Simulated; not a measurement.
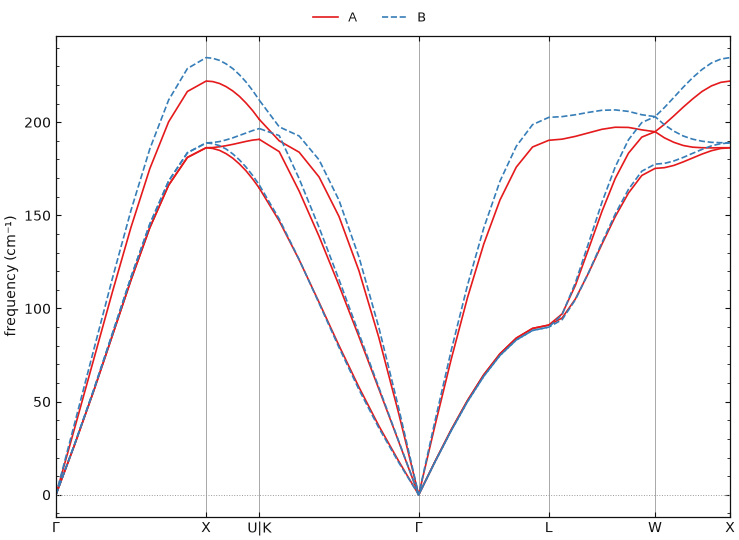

The figure compares two calculations of the phonon dispersion along Γ–X–U|K–Γ–L–W–X. The first is for Ti, space group Fm-3m (No. 225).

The given structure:
```
CELL_PARAMETERS angstrom
0.00000 2.03184 2.03184
2.03184 0.00000 2.03184
2.03184 2.03184 0.00000
ATOMIC_POSITIONS crystal
Ti 0.00000 0.00000 0.00000
```

Computed with an electronic-structure code: harmonic phonon frequencies at points of high symmetry, interpolated from the force constants of a q mesh with the long-range term in polar insulators, imaginary frequencies are negative; plane waves with PAW datasets, Γ-centred k mesh. Level: PBEsol, no spin polarisation.

- wave cutoff: 420 eV
- k mesh: 20×20×20
- occupations: Fermi–Dirac
- smearing width: 0.15 eV
- pressure: 0 GPa
- phonon method: linear response
- q mesh: 2×2×2

In the second, the cell is compressed by 2.0 % in volume, to 16.44 Å³/atom.

### Which of A and B is the second calculation, and what did the change do?

B. The highest frequency on the path rises from 222.1 to 234.7 cm⁻¹ (+5.7 %) and the lowest frequency at U rises from 164.6 to 166.3 cm⁻¹ (+1.0 %). The shift of the highest frequency on the path amounts to a Grüneisen parameter of 2.73.

For both, limits of the calculation: metal sensitive to the k mesh.

Cost: of two timed runs behind this (PBEsol phonon), the shorter took 94 s of wall time and the longer 1.9 min, on one thread of AMD EPYC 7R43 (Zen 3). Launch command: `dft run input.yaml --threads 1 --pin off --max-ram 3072MiB --backend cpu --events-out ev --progress --plain --runs-dir out`. The hosts were shared, so the times are rough. The program was a development build.
